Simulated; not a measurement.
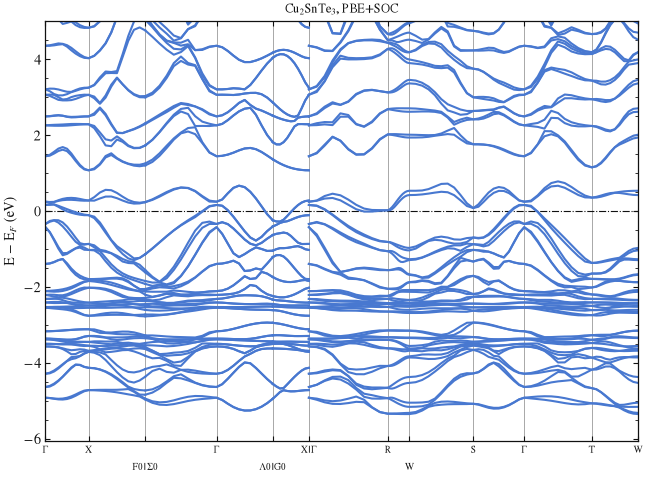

Band structure. Energies are counted from the Fermi level.

System: Cu₂SnTe₃, space group Imm2, 6 atoms in the cell, Cu2SnTe3 type; a = 7.55 Å, b = 7.55 Å, c = 7.55 Å, α = 146.06°, β = 59.86°, γ = 132.26°.

DFT PBE, spin-orbit coupling, plane waves, PAW, 8×8×8 k mesh, 420 eV cutoff, Gaussian smearing of 0.05 eV.

Is there a gap at the Fermi level?

Answer. A metal: 4 spinor bands cross the Fermi level along this path (the two partners of a degenerate pair count as two).

By band count a gap could open at this filling. What closes it?

Answer. The last band that the electron count would fill rises to 0.19 eV above the Fermi level between Γ and X, leaving holes there, and the next band dips to 0.28 eV below it between G0 and X, holding electrons: an overlap of 0.46 eV.

The PBE single point with spin-orbit coupling behind this (6 atoms in its input) took 2.2 min of wall time on 8 threads of AMD EPYC 9R45 (Zen 5), with a peak memory of 5.9 GiB. The host was shared, so the time is rough. The program was a development build.
